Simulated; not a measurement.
## AlN: 5 runs along one coordinate

System: AlN (2 atoms in the cell).
Method: DFT LDA, scalar-relativistic, plane waves, PAW, no spin polarisation.

The 5 runs differ only in the geometry, by a strain of the cell at fixed fractional positions. Against run 3, the strain is εxx = η and εyy = η. The structure derives from a Materials Project entry.

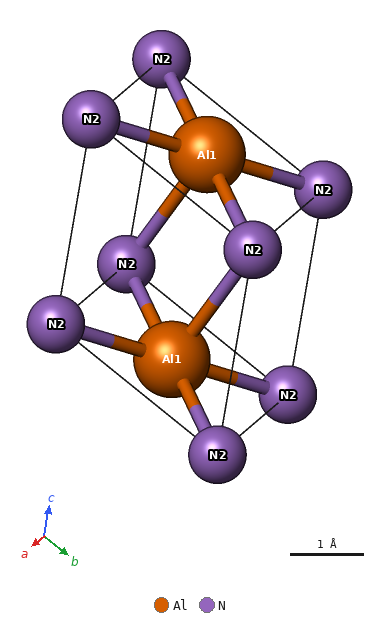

Figure 1. The structure of run 3 (ball-and-stick view of the reduced cell, seen slightly off an axis; atoms are numbered from 1 in the order of the input).

### Input of run 3
```yaml
crystal:
  lattice:
    - [0.0, 2.034518, 2.08538095]
    - [2.034518, 0.0, 2.08538095]
    - [2.034518, 2.034518, 0.0]
  atoms:
    - { symbol: Al, position: [0.5, 0.5, 0.5] }
    - { symbol: "N", position: [0.0, 0.0, 0.0] }
basis:
  ecutwfc: 420
kpoints:
  mp_grid: { grid: [10, 10, 10] }
hamiltonian:
  xc: lda
scf:
  occupations: { method: gaussian, width: 0.05 }
output:
  forces: true
  stress: true
  eigenvalues: true
```

Command:
```bash
dft run input.yaml --threads 1 --pin off --max-ram 1228MiB --backend cpu --events-out ev --progress --plain --runs-dir out
```

Run 4 differs from it as follows:
```diff
-    - [0.0, 2.034518, 2.08538095]
-    - [2.034518, 0.0, 2.08538095]
-    - [2.034518, 2.034518, 0.0]
+    - [0.0, 2.08538095, 2.08538095]
+    - [2.08538095, 0.0, 2.08538095]
+    - [2.08538095, 2.08538095, 0.0]
```

### Results, with one run withheld

| run | strain parameter η (%) | free energy per atom, from the lowest run given (meV) | pressure (GPa) | gap on the mesh (eV) |
| --- | --- | --- | --- | --- |
| 1 | −5.0000 | 28.26 | 13.44 | 4.57 |
| 2 | −2.5000 | 0.00 | −3.41 | 4.19 |
| 3 | 0.0000 | 19.46 | −16.16 | 3.88 |
| 4 | 2.5000 | ? | ? | ? |
| 5 | 5.0000 | 158.58 | −32.67 | 3.02 |

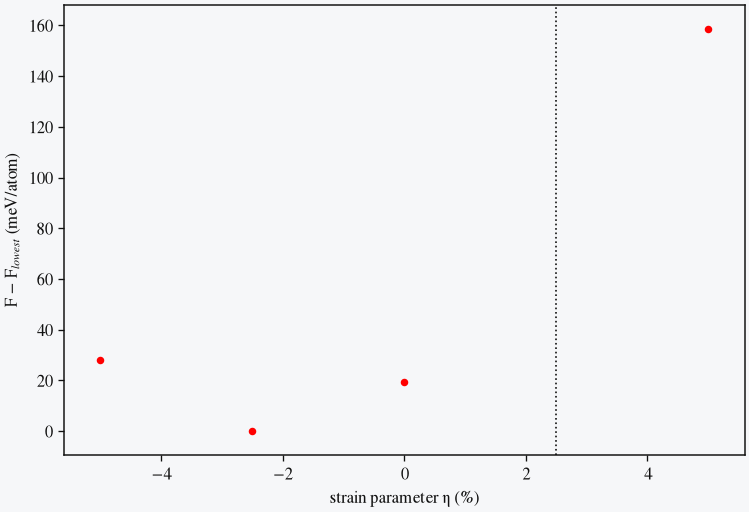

Figure 2. Free energy per atom of the runs given; the dotted line marks run 4.

What should run 4 give?

A quadratic polynomial in the coordinate, fitted to the 4 runs given, misses them by at most 3.12 meV per atom. With x = η + 0.6250, it reads F = 10.06 + 9.3926 x + 3.0365 x² (meV per atom). At run 4 it gives 69.07 meV per atom, and the run itself gives 75.40. The fit has its minimum at η = −2.1716 %. The gap on the mesh goes, without turning, from 4.57 eV in run 1 to 3.02 eV in run 5; run 4 has 3.62 eV. These are gaps of this functional on this mesh, which can miss the band edges; they aren't the measured gap.

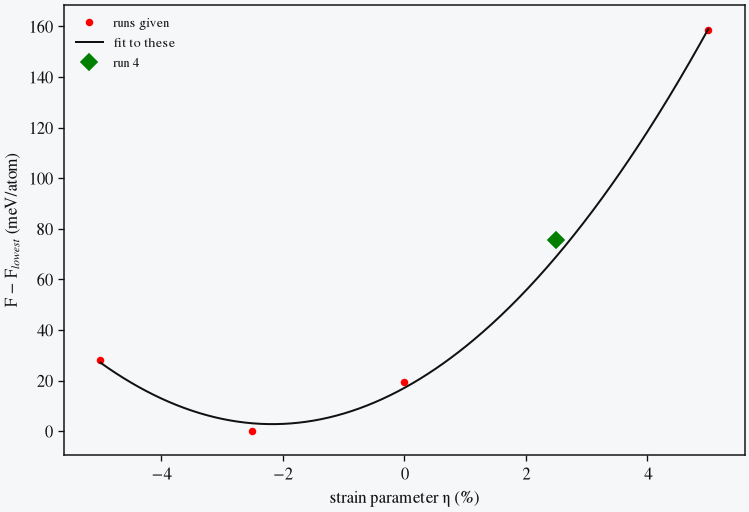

Figure 3. The fit and the withheld run.

### Output, shortened to warnings, some set-up lines, iterations and results (run 4)
```
Basis set: ecut = 420 eV, 339 PW (Γ)
Symmetry: 48 space group operations
k-points: 47 of 1000
Initial density: superposition of atomic densities (neutral atoms: chi_scale 0, normalization atom), corrected by the library's trained network
[...]
SCF iter   1: F=—  HF=-889.490404 eV  |F-HF|=—  |Δ(HF+E_count)|=         —  Δρ=8.72e-3  dr2=1.49e-2  ethr=1.77e-3  ⟨swp⟩=4.6  Hψ=2591  notcnv=0
SCF iter   2: F=—  HF=-889.486122 eV  |F-HF|=—  |Δ(HF+E_count)|=   4.28e-3  Δρ=4.66e-3  dr2=2.03e-3  ethr=1.86e-4  ⟨swp⟩=2.4  Hψ=986  notcnv=0
SCF iter   3: F=—  HF=-889.485467 eV  |F-HF|=—  |Δ(HF+E_count)|=   6.55e-4  Δρ=1.55e-3  dr2=1.76e-4  ethr=2.54e-5  ⟨swp⟩=2.5  Hψ=612  notcnv=0
SCF iter   4: F=—  HF=-889.485383 eV  |F-HF|=—  |Δ(HF+E_count)|=   8.32e-5  Δρ=1.51e-4  dr2=1.25e-6  ethr=2.20e-6  ⟨swp⟩=2.0  Hψ=514  notcnv=0
SCF iter   5: F=—  HF=-889.485382 eV  |F-HF|=—  |Δ(HF+E_count)|=   1.54e-6  Δρ=9.30e-6  dr2=6.72e-9  ethr=1.56e-8  ⟨swp⟩=2.3  Hψ=563  notcnv=0
SCF iter   6: F=-889.485382 eV  HF=-889.485382 eV  |F-HF|=1.82e-11  |Δ(HF+E_count)|=  8.99e-10  Δρ=6.32e-7  dr2=4.29e-11  ethr=8.40e-11  ⟨swp⟩=2.2  Hψ=1283  notcnv=0
SCF 1 converged in 6 iterations: F = -889.485382 eV  dr2 = 4.29e-11
SCF converged after 6 iterations
Free energy (F): -889.485382 eV
Harris-Foulkes:  -889.485382 eV  (|F-HF|=1.82e-11)
Internal energy: -889.485382 eV  (E = F + TS)
E sigma→0 (E₀):  -889.485382 eV
Fermi energy:    11.468854 eV
--- Per-component energies (eV) ---
  E_band       = 29.352092
  E_kinetic    = 157.869530
  E_local      = -179.086589  (includes V_loc(G=0)·N_el)
  E_nonlocal   = 55.468147
  E_hartree    = 63.295265
  E_xc         = -100.681682
  E_vxc        = -107.846639  (∫ρ·V_xc dr)
  E_paw        = -560.952309  (= ΣΔE_a)
  E_vpaw       = -23.643053  (= ΣTr[D̂ρ^β])
  E_aug_tail   = 0.000090  (compensation charges beyond the density's cutoff)
  E_ewald      = -325.533594
  E_core_change = 0.135761  (= ΣΔE_core)
  E_smearing   = -0.000000  (= −TS)
  E_closure    = 0.000000  (closes the sum)
  Σ components = -889.485382   (vs F -889.485382, Δ=0.00e0)
--- Forces (eV/Å), atoms counted from 1 ---
  atom   1  Al     0.00000000    -0.00000000    -0.00000000
  atom   2  N     -0.00000000    -0.00000000    -0.00000000
  max |Σ_I F_I| component: 2.71e-31 eV/Å
--- Stress (GPa, compression-positive) ---
      -25.692296       0.000000       0.000000
        0.000000     -25.692296      -0.000000
       -0.000000      -0.000000     -25.692296
  P = ⅓ Tr σ = -25.6923 GPa (-256.923 kbar)
```

Cost: 5 timed runs behind this (LDA single point; inputs of 2 atoms) needed 0.5 to 1.1 s of wall time each (median 0.89 s), on one thread (processor not recorded). The program was a development build.
